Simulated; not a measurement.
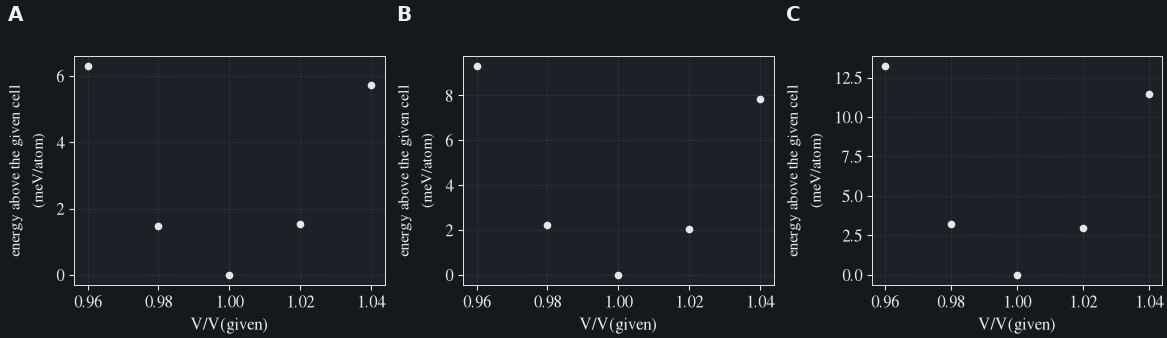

Each panel shows the energy above the given cell against V/V(given) for one of these solids: NbAs₂, C2/m (No. 12), 17.2 Å³/atom; RbScS₂, R-3m (No. 166), 23.5 Å³/atom; SnSb, R-3m (No. 166), 27.8 Å³/atom.

Calculation: plane-wave density functional theory, PAW datasets, Gaussian smearing 0.05 eV: equation of state, the given zero-pressure cell scaled in volume with shape and atoms relaxed (as far as symmetry leaves them free). Level: revPBE with D3(BJ), no spin polarisation. The state reached is without moments.

**Match the panels to the solids.**

A is RbScS₂ (energy above the given cell from 0.00 meV/atom to 6.29 meV/atom); B is SnSb (energy above the given cell from 0.00 meV/atom to 9.30 meV/atom); C is NbAs₂ (energy above the given cell from 0.00 meV/atom to 13.21 meV/atom).

For SnSb, limits of the calculation: no spin-orbit coupling, which matters for these elements.

Timing: 15 of the runs behind this (inputs of 2 to 6 atoms) needed 1.4 to 28 s of wall time each (median 8.6 s), on 4 threads of Arm Neoverse V1 or Arm Neoverse V2. The hosts were shared with other jobs. The program was a development build.
